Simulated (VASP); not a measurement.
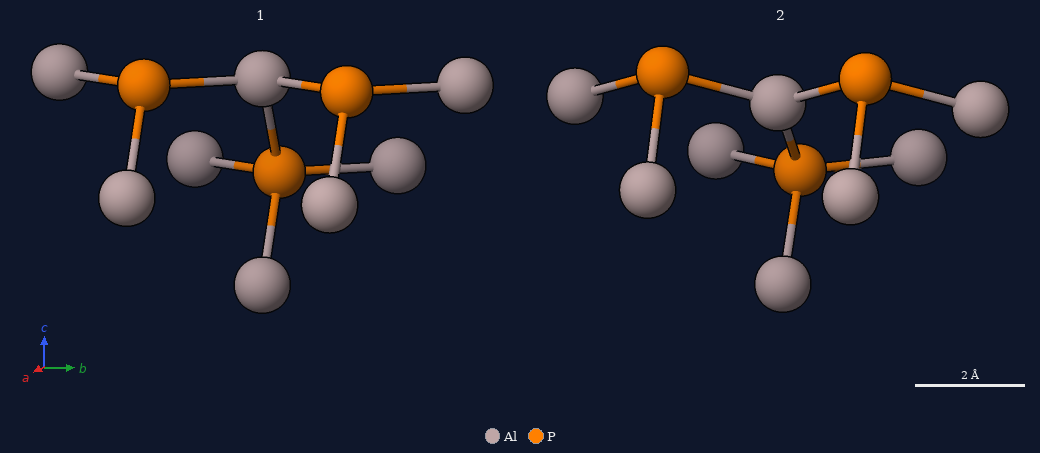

Two geometries of a slab of composition AlP, drawn at one scale. One is the start of a relaxation, the other its converged end. The picture is a ball-and-stick view of the atoms within 4.2 Å of the atom that moves most (axes of the cell of the calculation, outlined in the plane, without the vacuum (origin shifted)), seen slightly off an axis.

These are results of Kohn-Sham DFT of a periodic cell, PBEsol, VASP PAW PBE potentials, recommended (VASP 6.6.1), not measurements. Settings: plane-wave cutoff 520 eV; k-point mesh 4 × 6 × 1; occupations gaussian; smearing width 0.05 eV; no spin polarisation.

**Which one is relaxed?**

Structure 2 is the relaxed one. The run lets the atoms move in a fixed cell. After 26 geometry steps the energy has fallen by 1.390 eV per cell of the calculation. Largest force component: 1.4 eV/Å at the start, 0.011 eV/Å at the end. The largest moves relative to the structure's centre, 0.54 Å, are those of Al atoms. By element the largest moves are Al 0.54 Å, P 0.28 Å. The cell stays as it was. Some distances before and after: Al–P 2.360 → 2.317 Å, Al–P 2.360 → 2.383 Å. Among the angles between lasting bonds that change: Al–P–Al 109.5° → 89.7°, Al–P–Al 109.5° → 94.7°, P–Al–P 109.5° → 123.2°.

The PBEsol relaxation behind this (24 atoms in its input) needed 53 min on 8 MPI ranks of Intel Xeon Platinum 8559C (Emerald Rapids). The command was `mpirun -np 8 vasp_std > vasp.out`. The host was shared, so the time is rough.
